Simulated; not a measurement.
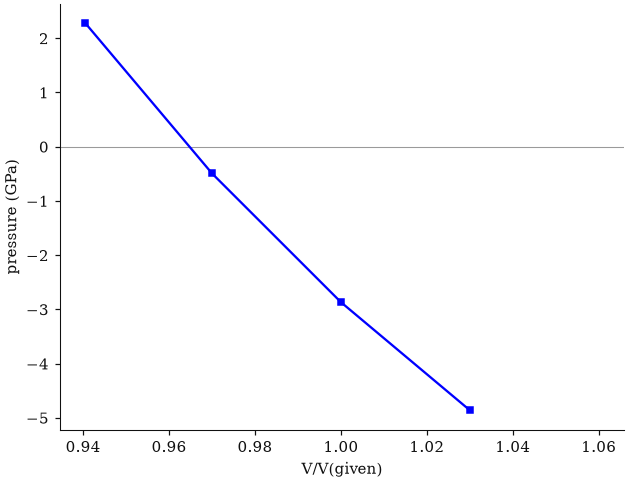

Plotted: pressure against V/V(given) for BaO, space group Fm-3m (No. 225).

Cell as given: a = 3.889 Å, b = 3.889 Å, c = 3.889 Å, α = 60.00°, β = 60.00°, γ = 60.00°; 2 atoms.

How it was computed, with an electronic-structure code: periodic Kohn-Sham DFT of a crystal at fixed atoms, scaled to the stated factor times the given cell; pressure positive in compression. Level: LDA.

method frozen-core PAW; relativity scalar; k mesh 8×8×8; occupations Fermi–Dirac; smearing width 0.02 eV; wave cutoff 420 eV; PAW set soft_2.

V(given) is 20.80 Å³/atom.

The point at V/V(given) 1.060 is left out of the plot. What does the calculation give there?

```
V/V(given)  pressure (GPa)
     1.060          -6.534
```

Keep in mind: PAW files made with PBE; no spin-orbit coupling on heavy atoms.

Cost: 5 timed runs behind this (inputs of 2 atoms) took 1.6 to 7 s of wall time each (median 1.7 s), on one thread of Intel Xeon 6975P-C (Granite Rapids). The hosts were shared with other jobs. The program was a development build.
